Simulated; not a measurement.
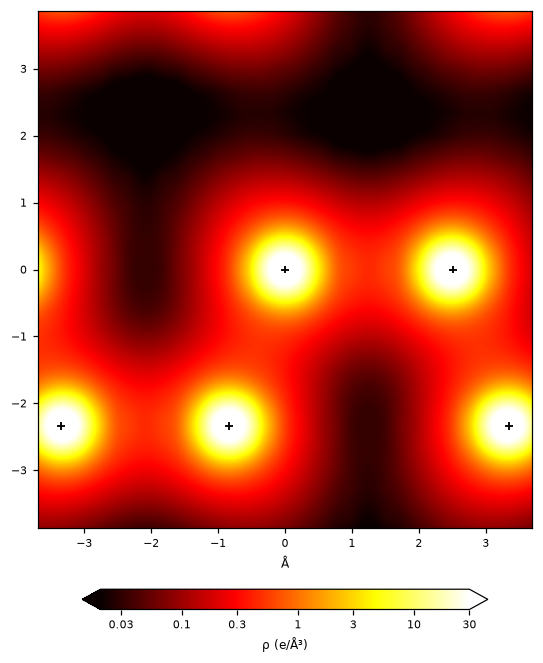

The valence pseudo-density on a plane through atoms (crosses mark nuclei in the plane).

Computed with DFT PBE, scalar-relativistic, plane waves, PAW.

Candidates:
A. Pt, a = 3.97 Å, b = 3.97 Å, c = 3.97 Å, α = 90.00°, β = 90.00°, γ = 90.00°. Space group Fm-3m.
B. InSb (slab), a = 4.69 Å, b = 6.63 Å, c = 19.69 Å, α = 90.00°, β = 90.00°, γ = 90.00°. 
C. Ge, a = 4.06 Å, b = 4.06 Å, c = 6.69 Å, α = 90.00°, β = 90.00°, γ = 120.00°. Space group P6₃/mmc; a cell that goes back to a database of computed crystals (as listed there, or changed since), not necessarily the ambient phase.

Which system is this?

Candidate C: Ge on the (110) plane of the conventional cell, which holds Ge. Ge–Ge (2.49 Å): ρ at the midpoint is about 0.48 e/Å³.

Run times: 3 timed runs behind this needed 4.9 s to 7.4 min of wall time each, on 1 to 2 threads of various AMD EPYC and Intel Xeon processors. The hosts were shared with other jobs. The program was a development build.
